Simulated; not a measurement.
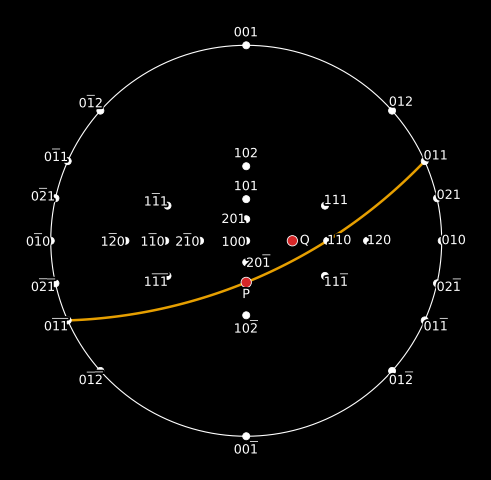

Crystal: NbAl₃, the end point of a relaxation with DFT PBE, scalar-relativistic, plane waves, PAW. Stereographic projection of plane normals (upper hemisphere) centred on (1 0 0). The drawing is computed from the coordinates (standard cell, symmetry found to 0.002 Å).

a = 3.852 Å, b = 3.852 Å, c = 8.635 Å, α = 90.00°, β = 90.00°, γ = 90.00°.

### Index the poles marked P, Q.

P is (1 0 −1), 24.0° from the centre; Q is (2 1 0), 26.6° from the centre.

### Which zone does the coloured great circle trace?

The zone [1 −1 1]: its poles satisfy h − k + l = 0.

### What is the angle between the normals of (1 2 0) and (0 1 −2), and what are their d_hkl = 1/|g|?

48.1°; d = 1.723 Å and 2.874 Å.

The PBE cell relaxation behind this (4 atoms in its input) needed 28 s of wall time on 2 threads of Intel Xeon Platinum 8488C (Sapphire Rapids), with a peak memory of 0.74 GiB. The host was shared, so the time is rough. The program was a development build.
